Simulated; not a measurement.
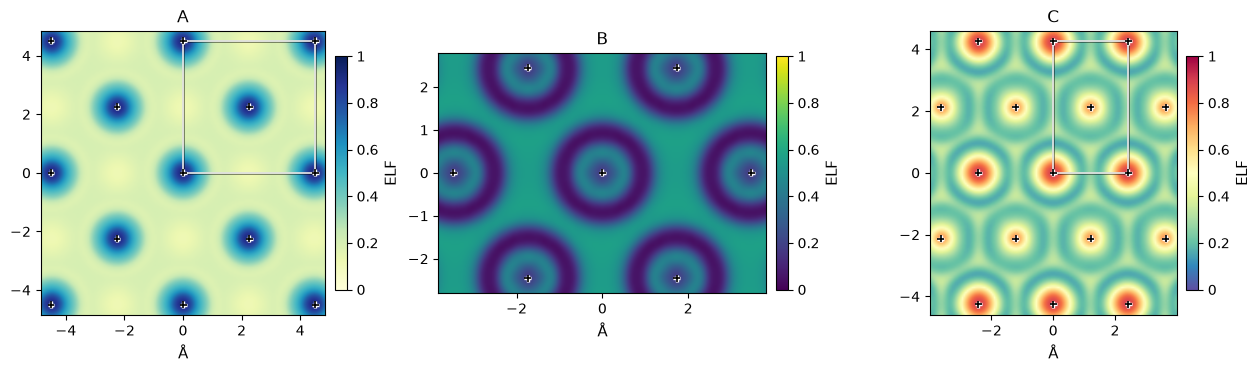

The electron localisation function of 3 systems, each on a plane through atoms (crosses mark nuclei in the plane).

Theory: DFT PBE, scalar-relativistic, plane waves, PAW.

System 1: Mg, the (101) plane of the conventional cell. Space group Im-3m; a structure from a database of computed crystals, not necessarily the ambient phase; changed on purpose from its base cell (volume × 0.91); computed pressure about 4 GPa in this cell.

```
CELL_PARAMETERS angstrom
3.46892 0.00000 0.00000
0.00000 3.46892 0.00000
0.00000 0.00000 3.46892
ATOMIC_POSITIONS crystal
Mg 0.00000 0.00000 0.00000
Mg 0.50000 0.50000 0.50000
```

System 2: Cd, the (100) plane of the conventional cell. Space group Fm-3m; a cell that goes back to a database of computed crystals (as listed there, or changed since), not necessarily the ambient phase.

```yaml
crystal:
  lattice:
    - [4.50831, 0.00000, 0.00000]
    - [0.00000, 4.50831, 0.00000]
    - [0.00000, 0.00000, 4.50831]
  atoms:
    - { symbol: Cd, position: [0.00000, 0.00000, 0.00000] }
    - { symbol: Cd, position: [0.50000, 0.50000, 0.00000] }
    - { symbol: Cd, position: [0.50000, 0.00000, 0.50000] }
    - { symbol: Cd, position: [0.00000, 0.50000, 0.50000] }
```

System 3: FeNi, the (011̄) plane of the conventional cell. Space group P4/mmm; changed on purpose from its base cell (volume × 0.91, shape and atoms relaxed); computed pressure about 21 GPa in this cell; spin-polarised.

> Which map belongs to which system?

Panel A is system 2, Cd: the plane holds Cd. Cd–Cd (3.19 Å): the ELF is about 0.20 at the midpoint (no shared electron pair shows on this line). Panel B is system 1, Mg: the plane holds Mg. Mg–Mg (3.00 Å): the ELF reaches about 0.55 near the midpoint. Panel C is system 3, FeNi: the plane holds Fe and Ni. Fe–Fe (2.43 Å): the ELF is about 0.25 at the midpoint: no localised pair shows between them.

Wall-clock times: PBE single point, 2.4 s; PBE cell relaxation, 12 s; PBE fixed-volume relaxation (2 atoms), 1.7 min. They ran on one thread of Arm Neoverse V1. Launch command: `dft run input.yaml --threads 1 --pin off --max-ram 2560MiB --backend cpu --events-out ev --progress --plain --runs-dir out`. The times give a sense of scale, and aren't a controlled comparison. The hosts were shared with other jobs. The program was a development build.
